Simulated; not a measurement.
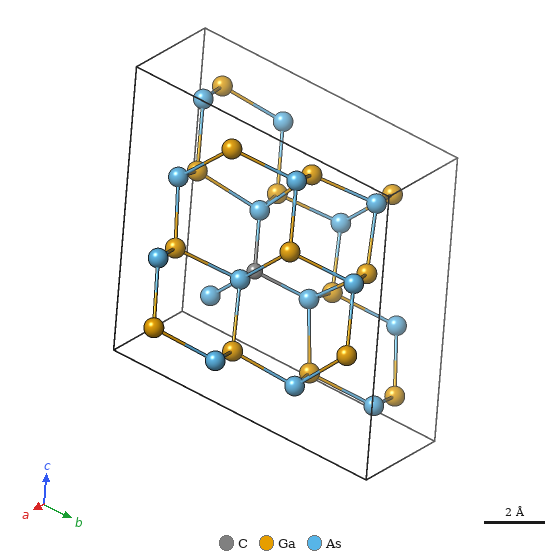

Structure drawing (ball-and-stick), viewed slightly off an axis. The supercell is outlined; an atom on or near a face, edge or corner is repeated at each equivalent position. The host is GaAs, in a cell of 32 sites, and the cell carries a charge of +1.

How does this supercell depart from the perfect host?

Carbon on a gallium site (a substitutional impurity). It is bonded to four As in a tetrahedral arrangement at about 2.1 Å.

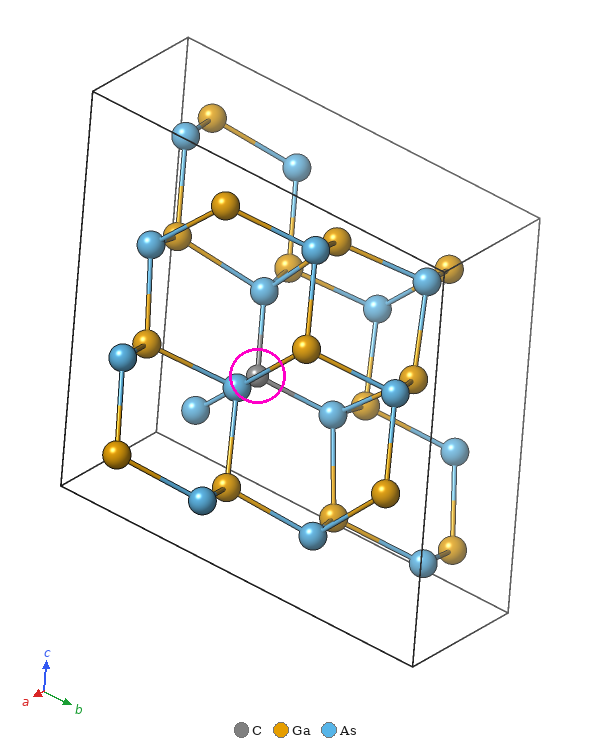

The same cell with a ring at the defect's site.

The atoms were relaxed in the host's cell with DFT PBEsol, scalar-relativistic, plane waves, PAW.

The PBEsol relaxation behind this (32 atoms in its input) took 8.6 min of wall time on 4 threads of Intel Xeon at 2.7 GHz, with a peak memory of 4.7 GiB. The machine was shared with other jobs. The program was a development build.
